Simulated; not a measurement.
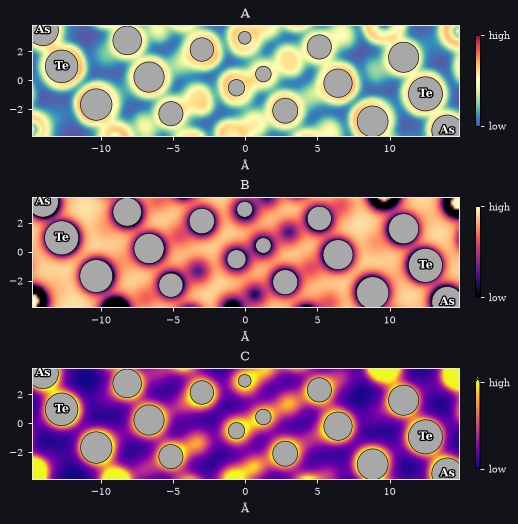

Te$_{3}$As$_{2}$: 3 fields on the (111) plane of the conventional cell, with unlabelled colour scales. Grey discs cover the atomic cores.

Space group R-3m.

The calculation used an electronic-structure code, DFT PBEsol, scalar-relativistic, plane waves, PAW.

```
As Te
1.0
     4.04536    0.00000    0.00000
    -2.02268    3.50338    0.00000
     0.00000    0.00000   28.57118
As Te
6 9
Direct
  0.33333 0.66667 0.26980
  0.00000 0.00000 0.60314
  0.66667 0.33333 0.93647
  0.33333 0.66667 0.06353
  0.00000 0.00000 0.39686
  0.66667 0.33333 0.73020
  0.66667 0.33333 0.11924
  0.33333 0.66667 0.45257
  0.00000 0.00000 0.78591
  0.00000 0.00000 0.00000
  0.66667 0.33333 0.33333
  0.33333 0.66667 0.66667
  0.00000 0.00000 0.21409
  0.66667 0.33333 0.54743
  0.33333 0.66667 0.88076
```

Which field does each panel show? The fields are: electron localisation function, electrostatic potential energy of an electron and valence pseudo-density.

Answer. Panel A: electron localisation function. Panel B: electrostatic potential energy of an electron (low next to the atoms, rising into the space between them). Panel C: valence pseudo-density. From the grid: Te–As (2.83 Å): ρ at the midpoint is about 0.36 e/Å³; the ELF peaks at about 0.65 between the atoms. Te–As (2.96 Å): ρ is about 0.28 e/Å³ halfway; the ELF peaks at about 0.65 between the atoms.

Timing: a run of the PBEsol cell relaxation behind this (5 atoms in its input) took 78 s of wall time on one thread of virtual AMD Turin (Zen 5), with a peak memory of 1.1 GiB. Launch command: `dft run input.yaml --threads 1 --pin off --max-ram 2560MiB --backend cpu --events-out ev --progress --plain --runs-dir out`. The host was shared, so the time is rough. The program was a development build.
